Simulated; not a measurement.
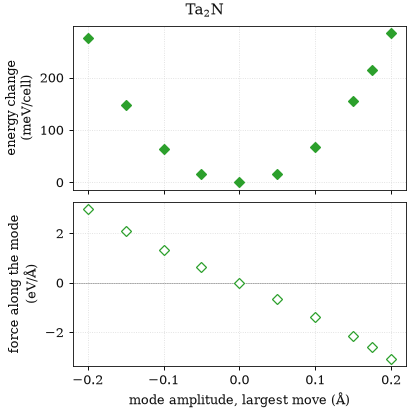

The figure shows the energy change and force along the mode against mode amplitude for Ta₂N, space group P-3m1 (No. 164).

Starting cell:
```yaml
crystal:
  lattice:
    - [3.10114, 0.00000, 0.00000]
    - [-1.55057, 2.68567, 0.00000]
    - [0.00000, 0.00000, 4.88189]
  atoms:
    - { symbol: Ta, position: [0.66667, 0.33333, 0.74491] }
    - { symbol: Ta, position: [0.33333, 0.66667, 0.25509] }
    - { symbol: N, position: [0.00000, 0.00000, 0.00000] }
```

Displacement pattern for amplitude 1 (x, y, z for each atom, in the order of the cell):
```csv
atom,x,y,z
Ta1,0.00,1.00,0.00
Ta2,0.00,-1.00,0.00
N3,0.00,0.00,0.00
```

How it was computed, with an electronic-structure code: a normal mode of the cell frozen into a crystal at growing amplitude, by plane-wave density functional theory with PAW datasets, free energies less that of the undisturbed cell; scalar-relativistic. Level: PBE, no spin polarisation.

```json
{"setting": "wave cutoff", "value": "420 eV"}
{"setting": "k mesh", "value": "18×18×10"}
{"setting": "occupations", "value": "Gaussian"}
{"setting": "smearing width", "value": "0.15 eV"}
{"setting": "k shift", "value": "(0, 0, 0) (mesh steps)"}
{"setting": "start", "value": "relaxed"}
```

> Is the starting structure at a minimum along this coordinate?

Yes: the energy rises on both sides of the starting structure, which is therefore a minimum along this path.

> Read off the course of the force along the mode.

It falls from 2.98 eV/Å at mode amplitude −0.200 Å to −3.06 eV/Å at 0.200 Å, and changes sign near 0.000 Å.

Caveats: no spin polarisation, a magnetic state may lie lower.

The computed values:

```json
{"mode amplitude, largest move (Å)": "-0.200", "energy change (meV/cell)": "275.0", "force along the mode (eV/Å)": "2.98"}
{"mode amplitude, largest move (Å)": "-0.150", "energy change (meV/cell)": "148.4", "force along the mode (eV/Å)": "2.10"}
{"mode amplitude, largest move (Å)": "-0.100", "energy change (meV/cell)": "63.5", "force along the mode (eV/Å)": "1.31"}
{"mode amplitude, largest move (Å)": "-0.050", "energy change (meV/cell)": "15.6", "force along the mode (eV/Å)": "0.62"}
{"mode amplitude, largest move (Å)": "0.000", "energy change (meV/cell)": "0.0", "force along the mode (eV/Å)": "0.00"}
{"mode amplitude, largest move (Å)": "0.050", "energy change (meV/cell)": "16.5", "force along the mode (eV/Å)": "-0.67"}
{"mode amplitude, largest move (Å)": "0.100", "energy change (meV/cell)": "67.6", "force along the mode (eV/Å)": "-1.38"}
{"mode amplitude, largest move (Å)": "0.150", "energy change (meV/cell)": "155.5", "force along the mode (eV/Å)": "-2.15"}
{"mode amplitude, largest move (Å)": "0.175", "energy change (meV/cell)": "214.6", "force along the mode (eV/Å)": "-2.59"}
{"mode amplitude, largest move (Å)": "0.200", "energy change (meV/cell)": "285.2", "force along the mode (eV/Å)": "-3.06"}
```

Cost: 10 of the runs behind this (PBE single point; inputs of 3 atoms) took 5.2 to 15 s of wall time each (median 5.4 s), on 1 to 2 threads of AMD EPYC 9R45 (Zen 5) or Intel Xeon Platinum 8259CL (Skylake/Cascade Lake). Launch command of the longest: `dft run input.yaml --threads 1 --pin off --max-ram 2560MiB --backend cpu --events-out ev --progress --plain --runs-dir out`. The hosts were shared, and the program was a development build.
